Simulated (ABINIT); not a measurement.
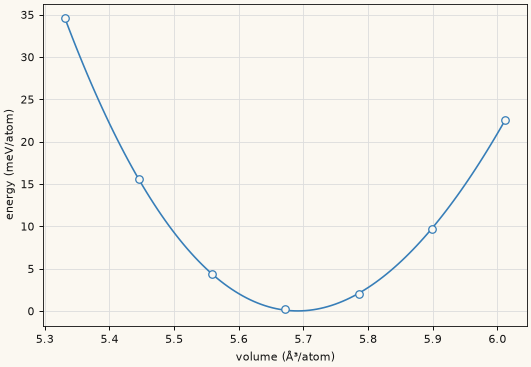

The figure shows the energy against volume.

Method: plane-wave DFT, no spin polarisation; energies at scaled volumes of the given cell, shape and fractions fixed, counted from the fit's minimum, third-order Birch-Murnaghan fit (ABINIT 10.8.3). Level: PBE.

> For which of these solids was it computed?
A. SiC, F-43m (No. 216)
B. C, Fd-3m (No. 227)
C. InP, F-43m (No. 216)

B, C: energy from 0.19 meV/atom to 34.56 meV/atom, V0 5.691 Å³/atom, B0 437 GPa. The others give: SiC, energy from 0.15 meV/atom to 43.21 meV/atom, V0 10.5 Å³/atom, B0 212 GPa; InP, energy from 0.28 meV/atom to 68.59 meV/atom, V0 26.48 Å³/atom, B0 59.2 GPa.

For C, limits of the calculation: pressures at fixed basis lie under the slope of the energies.

For InP, limits of the calculation: pressures at fixed basis lie under the slope of the energies; the cutoff is too low for a sound stress, which is left out.

For SiC, limits of the calculation: pressures at fixed basis lie under the slope of the energies.

Time and hardware: 3 timed runs behind this (PBE equation of state; inputs of 2 atoms) took 31 s to 1.8 min of wall time each, on one thread of Arm Neoverse V1 or Intel Xeon Platinum 8375C (Ice Lake). Launch command: `abinit run.abi > log 2>&1`. The hosts were shared with other jobs, which can slow a run.
